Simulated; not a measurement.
## Two runs on HfB

System: HfB (Fm-3m, 2 atoms in the cell).
Method of the first run: Kohn-Sham DFT of a periodic cell, LDA, built-in PAW, no spin polarisation.

The structure derives from an entry of the Crystallography Open Database. Text and figures count atoms from 1; the logs count them from 0 in places.

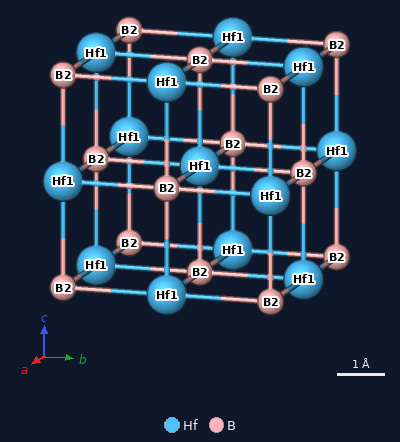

The structure as given in the input (ball-and-stick view of the cell 4 times as large as that of the calculation, set on its symmetry axes, seen slightly off an axis; atoms are numbered from 1 in the order of the input). Near neighbours in the crystal (not all of them lie inside the picture): Hf has 6 B at 2.33 Å; B has 6 Hf at 2.33 Å.

### Input, the first run
```yaml
crystal:
  lattice:
    - [0.0, 2.3252984591, 2.3252984591]
    - [2.3252984591, 0.0, 2.3252984591]
    - [2.3252984591, 2.3252984591, 0.0]
  atoms:
    - { symbol: Hf, position: [0.5, 0.5, 0.5] }
    - { symbol: B, position: [0.0, 0.0, 0.0] }
hamiltonian:
  xc: lda
  pseudopotentials: { kind: paw }
kpoints:
  mp_grid: { grid: [10, 10, 10] }
scf:
  occupations: { method: fermi_dirac, width: 0.05 }
output:
  forces: true
  stress: true
  eigenvalues: true
  write_density: true
  write_potential: true
  elf: true
  volumetric_format: npy
```

Command:
```bash
dft run input.yaml --threads 2 --pin off --max-ram 5632MiB --backend cpu --events-out ev --progress --plain --runs-dir out
```

Hardware: 2 threads of Intel Xeon @ 2.90GHz (Ice Lake), 128 GiB of memory available, shared host.

### Output, shortened to warnings, some set-up lines, iterations and results (the first run)
```
Basis set: ecut = 420 eV, 531 PW (Γ)
Symmetry: 48 space group operations
k-points: 47 of 1000
Initial density: superposition of atomic densities (neutral atoms: chi_scale 0, normalization atom), corrected by the library's trained network
[...]
SCF iter   1: F=—  HF=-15627.418338 eV  |F-HF|=—  |Δ(HF+E_count)|=         —  Δρ=6.30e-3  dr2=1.10e-2  ethr=1.77e-3  ⟨swp⟩=5.1  Hψ=3705  notcnv=0
SCF iter   2: F=—  HF=-15627.415793 eV  |F-HF|=—  |Δ(HF+E_count)|=   2.55e-3  Δρ=3.55e-3  dr2=2.89e-3  ethr=3.80e-5  ⟨swp⟩=2.6  Hψ=1808  notcnv=0  defer=3
SCF iter   3: F=—  HF=-15627.415351 eV  |F-HF|=—  |Δ(HF+E_count)|=   4.42e-4  Δρ=1.24e-3  dr2=3.61e-4  ethr=9.97e-6  ⟨swp⟩=2.0  Hψ=1357  notcnv=0  defer=6
SCF iter   4: F=—  HF=-15627.415069 eV  |F-HF|=—  |Δ(HF+E_count)|=   2.82e-4  Δρ=3.95e-4  dr2=1.77e-5  ethr=1.25e-6  ⟨swp⟩=2.1  Hψ=1421  notcnv=0  defer=7
SCF iter   5: F=—  HF=-15627.415068 eV  |F-HF|=—  |Δ(HF+E_count)|=   6.41e-7  Δρ=9.49e-5  dr2=1.32e-6  ethr=6.10e-8  ⟨swp⟩=2.1  Hψ=1601  notcnv=0  defer=7
SCF iter   6: F=-15627.415067 eV  HF=-15627.415067 eV  |F-HF|=2.92e-8  |Δ(HF+E_count)|=   1.21e-6  Δρ=1.16e-5  dr2=2.43e-8  ethr=3.45e-10  ⟨swp⟩=8.6  Hψ=7135  notcnv=0
SCF 1 converged in 6 iterations: F = -15627.415067 eV  dr2 = 2.43e-8
  Residual-converged pass: ⟨swp⟩=1.1  Hψ=1087  notcnv=0  max |occ|·‖R‖ = 6.9e-9 eV (tolerance 1.0e-8 eV)  dr2=2.43e-8  dr2_onsite=3.22e-8  max |Δocc| = 9.6e-12
SCF converged after 6 iterations
Free energy (F): -15627.415067 eV
Harris-Foulkes:  -15627.415067 eV  (|F-HF|=2.92e-8)
Internal energy: -15627.403926 eV  (E = F + TS)
E sigma→0 (E₀):  -15627.409497 eV
Entropy (-TS):   -0.011141 eV (-5.570 meV/atom)
Fermi energy:    18.911783 eV
--- Per-component energies (eV) ---
  E_band       = 97.591075
  E_kinetic    = 477.758780
  E_local      = -5082.633459  (includes V_loc(G=0)·N_el)
  E_nonlocal   = -1217.967951
  E_hartree    = 2410.414393
  E_xc         = -331.841169
  E_vxc        = -307.632467  (∫ρ·V_xc dr)
  E_paw        = -6760.286736  (= ΣΔE_a)
  E_vpaw       = 1407.232813  (= ΣTr[D̂ρ^β])
  E_aug_tail   = -0.000006  (compensation charges beyond the density's cutoff)
  E_ewald      = -5125.350853
  E_core_change = 2.503077  (= ΣΔE_core)
  E_smearing   = -0.011141  (= −TS)
  E_closure    = -0.000000  (closes the sum)
  Σ components = -15627.415067   (vs F -15627.415067, Δ=0.00e0)
--- Forces (eV/Å), atoms counted from 1 ---
  atom   1  Hf     0.00000000     0.00000000     0.00000000
  atom   2  B     -0.00000000     0.00000000     0.00000000
  max |Σ_I F_I| component: 5.69e-29 eV/Å
--- Stress (GPa, compression-positive) ---
       13.077726      -0.000000      -0.000000
       -0.000000      13.077726       0.000000
        0.000000       0.000000      13.077726
  P = ⅓ Tr σ = 13.0777 GPa (130.777 kbar)
```

The input of the second run differs as follows (lines with − go, lines with + come):
```diff
-  xc: lda
+  xc: r2scan
-  write_density: true
-  write_potential: true
-  elf: true
-  volumetric_format: npy
```

How does the second run compare with the first run?

The total energies belong to different methods, so their difference says nothing on which is more stable or more accurate. The pressure goes from 13.08 to 23.62 GPa. The functional changes from LDA to r2SCAN. The SCF takes 7 iterations against 6. The default cutoff goes from 420 to 500 eV with the change. The plane waves at Γ go from 531 to 609.

### Output, shortened to warnings, some set-up lines, iterations and results (the second run)
```
Basis set: ecut = 500 eV, 609 PW (Γ), exchange–correlation on 96×96×96 points (64 copies of the dense FFT grid, shifted against one another)
Symmetry: 48 space group operations
k-points: 47 of 1000
Initial density: superposition of atomic densities (neutral atoms: chi_scale 0, normalization atom), corrected by the library's trained network
[...]
SCF iter   1: F=—  HF=-15890.330046 eV  |F-HF|=—  |Δ(HF+E_count)|=         —  Δρ=8.09e-3  dr2=1.31e-2  dr2_τ=1.16e-1  ethr=1.77e-3  ⟨swp⟩=5.2  Hψ=3654  notcnv=0
SCF iter   2: F=—  HF=-15890.358070 eV  |F-HF|=—  |Δ(HF+E_count)|=   2.80e-2  Δρ=3.32e-3  dr2=1.06e-3  dr2_τ=9.72e-4  ethr=4.51e-5  ⟨swp⟩=2.0  Hψ=2153  notcnv=0  defer=10
SCF iter   3: F=—  HF=-15890.357358 eV  |F-HF|=—  |Δ(HF+E_count)|=   7.12e-4  Δρ=2.70e-3  dr2=7.29e-4  dr2_τ=9.82e-5  ethr=3.67e-6  ⟨swp⟩=2.0  Hψ=1549  notcnv=0  defer=10
SCF iter   4: F=—  HF=-15890.358098 eV  |F-HF|=—  |Δ(HF+E_count)|=   7.41e-4  Δρ=3.56e-4  dr2=1.89e-5  dr2_τ=1.53e-5  ethr=2.51e-6  ⟨swp⟩=2.0  Hψ=1589  notcnv=0  defer=10
SCF iter   5: F=—  HF=-15890.358117 eV  |F-HF|=—  |Δ(HF+E_count)|=   1.87e-5  Δρ=1.32e-4  dr2=3.80e-6  dr2_τ=1.63e-7  ethr=6.51e-8  ⟨swp⟩=2.4  Hψ=1497  notcnv=0  defer=10
SCF iter   6: F=—  HF=-15890.358120 eV  |F-HF|=—  |Δ(HF+E_count)|=   2.53e-6  Δρ=2.72e-5  dr2=1.77e-7  dr2_τ=1.56e-8  ethr=1.31e-8  ⟨swp⟩=2.0  Hψ=1515  notcnv=0  defer=10
SCF iter   7: F=-15890.358120 eV  HF=-15890.358120 eV  |F-HF|=1.21e-8  |Δ(HF+E_count)|=   1.07e-7  Δρ=1.39e-5  dr2=4.20e-8  dr2_τ=1.14e-9  ethr=3.45e-10  ⟨swp⟩=6.1  Hψ=3997  …
SCF 1 converged in 7 iterations: F = -15890.358120 eV  dr2 = 4.20e-8
SCF converged after 7 iterations
Free energy (F): -15890.358120 eV
Harris-Foulkes:  -15890.358120 eV  (|F-HF|=1.21e-8)
Internal energy: -15890.345975 eV  (E = F + TS)
E sigma→0 (E₀):  -15890.352048 eV
Entropy (-TS):   -0.012145 eV (-6.072 meV/atom)
Fermi energy:    19.150604 eV
--- Per-component energies (eV) ---
  E_band       = 90.815903
  E_kinetic    = 477.880373
  E_local      = -5069.541018  (includes V_loc(G=0)·N_el)
  E_nonlocal   = -1234.493341
  E_hartree    = 2412.328251
  E_xc         = -317.072615
  E_vxc        = -337.899800  (∫ρ·V_xc dr)
  E_paw        = -7034.399849  (= ΣΔE_a)
  E_vpaw       = 1413.692364  (= ΣTr[D̂ρ^β])
  E_aug_tail   = -0.000003  (compensation charges beyond the density's cutoff)
  E_vtau       = 16.521965  (kinetic-family band-sum trace: ∫τ·v_τ [+ j·A + Jᵃ·Aᵃ] dr)
  E_ewald      = -5125.350853
  E_core_change = 0.303080  (= ΣΔE_core)
  E_smearing   = -0.012145  (= −TS)
  E_closure    = -0.000000  (closes the sum)
  Σ components = -15890.358120   (vs F -15890.358120, Δ=0.00e0)
--- Forces (eV/Å), atoms counted from 1 ---
  atom   1  Hf     0.00000000    -0.00000000    -0.00000000
  atom   2  B     -0.00000000    -0.00000000    -0.00000000
  max |Σ_I F_I| component: 9.98e-29 eV/Å
--- Stress (GPa, compression-positive) ---
       23.624030       0.000000       0.000000
       -0.000000      23.624030      -0.000000
        0.000000      -0.000000      23.624030
  P = ⅓ Tr σ = 23.6240 GPa (236.240 kbar)
```

### The two runs side by side

```tsv
quantity	the first run	the second run
outcome	converged	converged
free energy per atom (eV)	−7813.7075	−7945.1791
energy per atom, smearing taken to zero (eV)	−7813.7047	−7945.1760
gap on the mesh (eV)	0.00	0.00
pressure (GPa)	13.08	23.62
largest force (eV/Å)	0.000	0.000
SCF iterations	6	7
irreducible k-points	47	47
plane waves at Γ	531	609
wall time (shared host)	1.1 s	1.8 s
```

For both runs: Spin–orbit coupling is left out, which matters for Hf. For the first run: The cell is under a pressure of 13.1 GPa at this level, so it is not at its volume of zero pressure. For the second run: The cell is under a pressure of 24 GPa at this level, so it is not at its volume of zero pressure.
